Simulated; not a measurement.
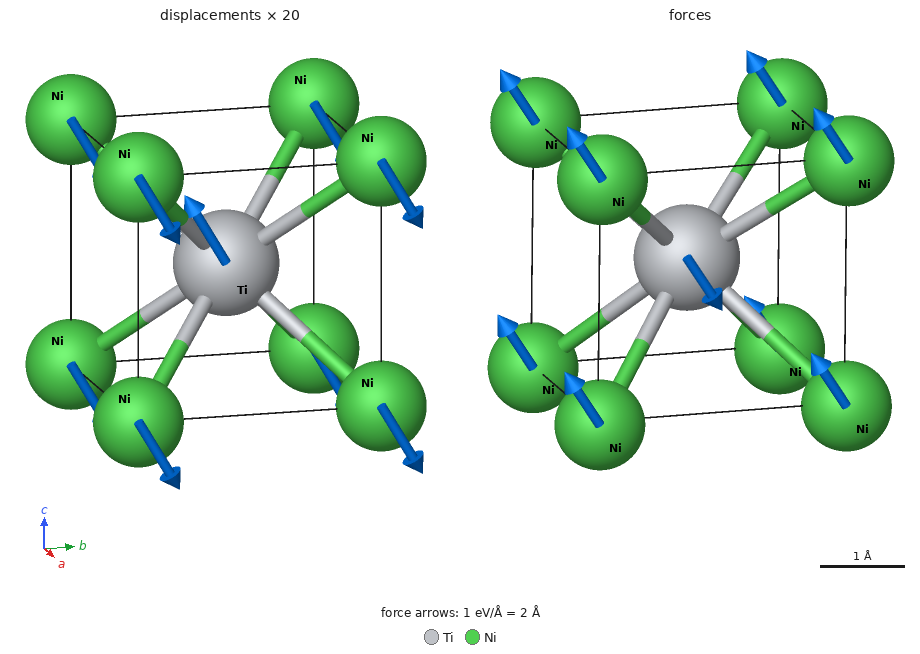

Left: a crystal of TiNi (built on the TiNi-type type), with blue arrows for the displacements applied to it (without the part that the change of the cell carries along). Right: the displaced structure with the computed forces. Besides, the cell is strained by +2.1 % along [0 2 1], −0.5 % along [0 1 −2], −1.0 % along a (volume +0.5 %). A ball-and-stick model of the cell of the calculation, seen slightly off an axis.

Level of theory: DFT PBE, scalar-relativistic, plane waves, PAW. Set-up: plane-wave cutoff 420 eV; k-point mesh 12 × 12 × 12; occupations gaussian; smearing width 0.05 eV; collinear spin.

Describe the distortion and the response.

Answer. Atoms are displaced by 0.05 Å relative to the cell: Ni 0.05 Å along [0 1 −2], Ti 0.05 Å along [0 −1 2]. No relaxation follows. It costs 11.0 meV per atom. Pressure: 0.1 GPa before, −0.2 GPa after. The principal stresses (compression positive) are 1.2 GPa along [0 2 −1], −0.3 GPa along a, −1.4 GPa along [0 1 2]. The largest forces, 0.42 eV/Å, act on Ti and Ni; on the Ti atom it points along [0 2 −3]. The forces point straight back along the displacements (cosine −1.00). Near-neighbour distances before and after: Ni–Ti 2.607 → 2.508 to 2.677 Å. The space group (tolerance 0.01 Å) goes from Pm-3m (No. 221) to Pm (No. 6).

Of two timed runs behind this (PBE single point; inputs of 2 atoms), the shorter took 6.6 s of wall time and the longer 2.5 min, on 4 threads of Arm Neoverse V1. Launch command: `dft run input.yaml --threads 4 --pin off --max-ram 7168MiB --backend cpu --events-out ev --progress --plain --runs-dir out`. The hosts were shared with other jobs. The program was a development build.
